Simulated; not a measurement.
Read the following structure.

```xyz
8
Lattice="4.0433 0.0000 0.0000 -2.0216 3.5016 0.0000 0.0000 0.0000 17.3943" Properties=species:S:1:pos:R:3 pbc="T T T"
In    0.0000    0.0000   10.0957
In    0.0000    0.0000    7.2986
In    0.0000    2.3344   15.9959
In    0.0000    2.3344    1.3984
Se    2.0216    1.1672   14.7370
Se    2.0216    1.1672    2.6573
Se    0.0000    2.3344   11.3545
Se    0.0000    2.3344    6.0398
```

> What crystal do these data define?

The compound is InSe. Space group: P-6m2 (No. 187). Lattice: primitive hexagonal. Counting shared atoms by their share gives 4 In, 4 Se, or 8 atoms. Each In atom has three Se and one In in a distorted tetrahedral arrangement (2.65 Å to Se, 2.80 Å to In) around it. Each Se has three In in a trigonal pyramidal arrangement at 2.65 Å. The bonds build InSe layers parallel to (001).

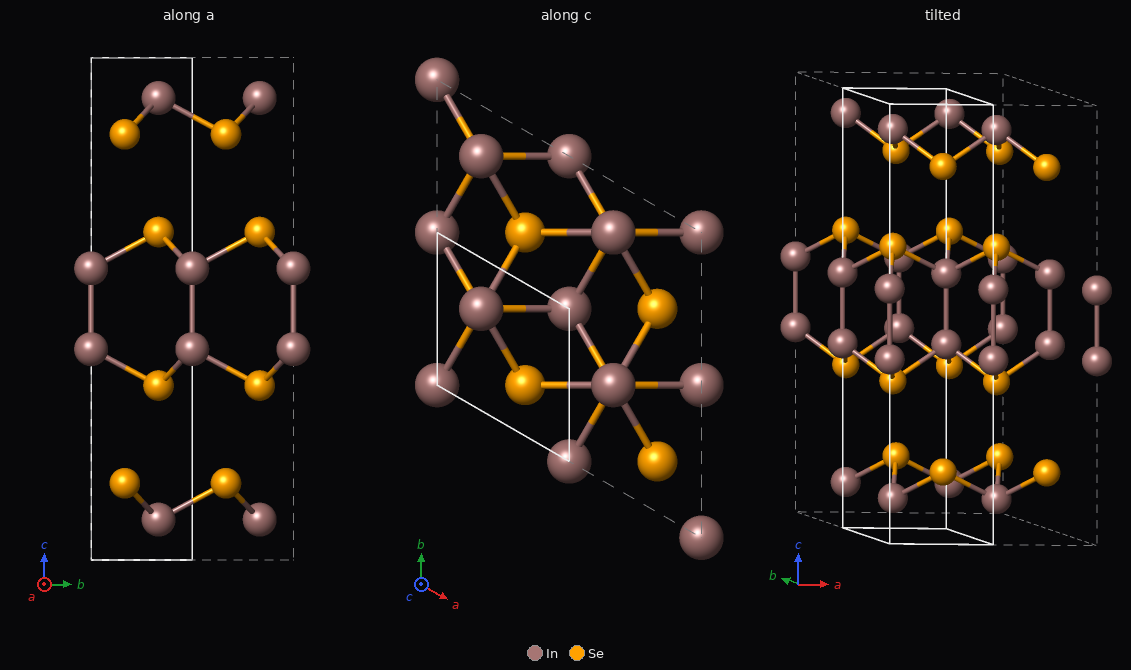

Drawn in the ball-and-stick manner and seen along the a axis, along the c axis and slightly off an axis. The solid box is one conventional unit cell, and 2×2×1 cells are shown.

The cell started as a structure listed in the Materials Project. Earlier steps of the study may have refined or changed the cell and positions. A calculation with the program used it as input.

Run time: the r2SCAN single point behind this (8 atoms in its input) needed 25 s (wall time) on 2 threads of Arm Neoverse V2, with a peak memory of 0.94 GiB. The command was `dft run input.yaml --threads 2 --pin off --max-ram 5120MiB --backend cpu --events-out ev --progress --plain --runs-dir out`. The host was shared with other jobs. The program was a development build.
